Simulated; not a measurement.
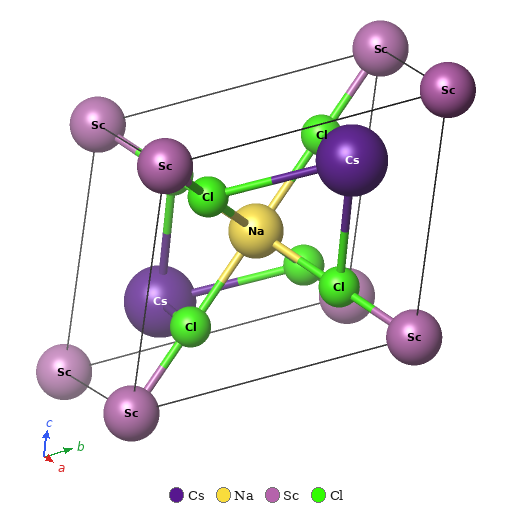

System: Cs₂NaScCl₆, space group Fm-3m (No. 225). The picture shows the cell.

Starting cell:
```xyz
10
Lattice="0.0000 5.2105 5.2105 5.2105 0.0000 5.2105 5.2105 5.2105 0.0000" Properties=species:S:1:pos:R:3 pbc="T T T"
Cs    7.8158    7.8158    7.8158
Cs    2.6053    2.6053    2.6053
Na    5.2105    5.2105    5.2105
Sc    0.0000    0.0000    0.0000
Cl    2.4708    5.2105    5.2105
Cl    5.2105    5.2105    2.4708
Cl    7.9502    5.2105    5.2105
Cl    5.2105    2.4708    5.2105
Cl    5.2105    7.9502    5.2105
Cl    5.2105    5.2105    7.9502
```

Displacement pattern for amplitude 1 (x, y, z for each atom, in the order of the cell):
```csv
atom,x,y,z
Cs1,0.00,0.00,0.00
Cs2,0.00,0.00,0.00
Na3,0.00,0.00,0.00
Sc4,0.00,0.00,0.00
Cl5,0.50,0.00,0.00
Cl6,0.00,0.00,0.50
Cl7,-0.50,0.00,0.00
Cl8,0.00,-1.00,0.00
Cl9,0.00,1.00,0.00
Cl10,0.00,0.00,-0.50
```

How it was computed, with an electronic-structure code: a normal mode of the cell frozen into a crystal at growing amplitude, by plane-wave density functional theory with PAW datasets, free energies less that of the undisturbed cell; scalar-relativistic. Level: PBEsol, no spin polarisation.

- wave cutoff: 420 eV
- k mesh: 4×4×4
- occupations: Gaussian
- smearing width: 0.05 eV
- k shift: (0, 0, 0) (mesh steps)
- start: relaxed

Describe the result: the energy change against mode amplitude. The mode amplitude takes the values −0.120, −0.090, −0.060, −0.030, 0.000, 0.030, 0.060, 0.090, 0.105, 0.120 Å.

The energy rises on both sides of the starting structure, which is therefore the lowest of these points. The energy change is 121.8 meV/cell at mode amplitude −0.120 Å and 139.0 meV/cell at 0.120 Å; the lowest computed point is at mode amplitude 0.000 Å (0.0 meV/cell). The harmonic force constant k (E = k x²/2 near the start) is 17.7 eV/Å². The phonon wavenumber is 213 cm⁻¹.

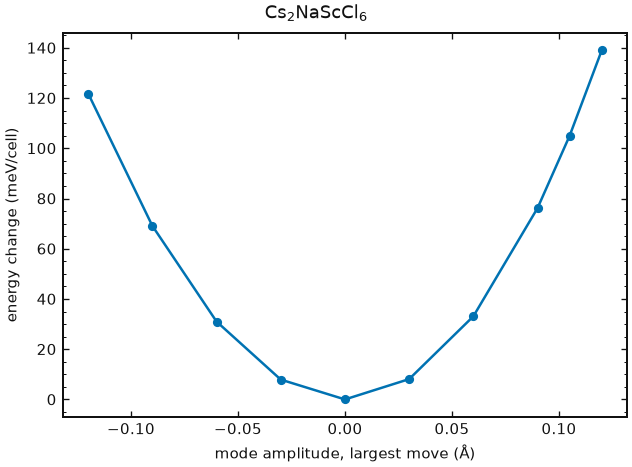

Time and hardware: 10 of the runs behind this (PBEsol single point; inputs of 10 atoms) took 4.4 to 8.1 s of wall time each (median 6.4 s), on 2 threads of Intel Xeon Platinum 8488C (Sapphire Rapids). Launch command: `dft run input.yaml --threads 2 --pin off --max-ram 5120MiB --backend cpu --events-out ev --progress --plain --runs-dir out`. The hosts were shared, so the times are rough. The program was a development build.
